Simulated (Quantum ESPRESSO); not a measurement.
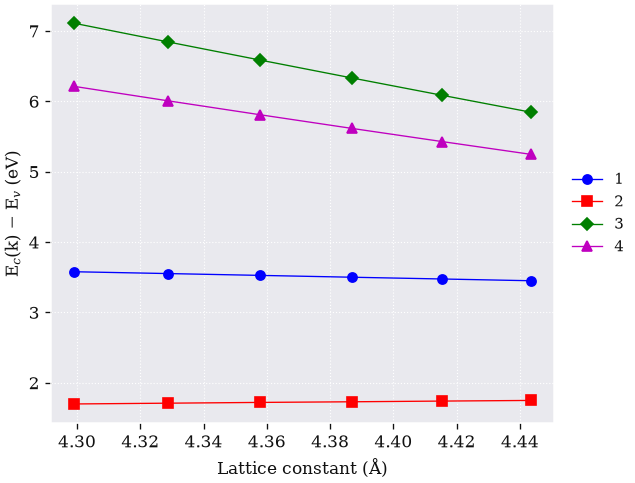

Lowest conduction level at each named k point, counted from the valence-band top at Γ. The curves are numbered.

System: zincblende SiC, space group F-43m, 2 atoms in the primitive cell. The cell is scaled uniformly. Level of theory: r2SCAN, SG15 PBE 1.2, no spin polarisation, no spin-orbit coupling, 8×8×8 k mesh, 1197 eV cutoff, Fermi-Dirac smearing of 0.05 eV; code Quantum ESPRESSO 7.5.

**Which curve belongs to which k point: K, L, X and Γ?**

1 is K; 2 is X; 3 is Γ; 4 is L. X rises by 0.05 eV, K falls by 0.13 eV, L falls by 0.96 eV and Γ falls by 1.26 eV.

**Which of these conduction levels is lowest, and does that change?**

The lowest is the one at X, over the whole range, so among these points the gap stays indirect.

The potentials were made for another functional. LDA, GGA and most meta-GGA functionals understate gaps.

Wall times with 2 atoms in the input: r2SCAN single point (5 runs), 48 to 51 s each; r2SCAN band structure, 66 s. They ran on 4 MPI ranks of Arm Neoverse V2. This isn't a like-for-like benchmark. The hosts were shared with other jobs, which can slow a run.
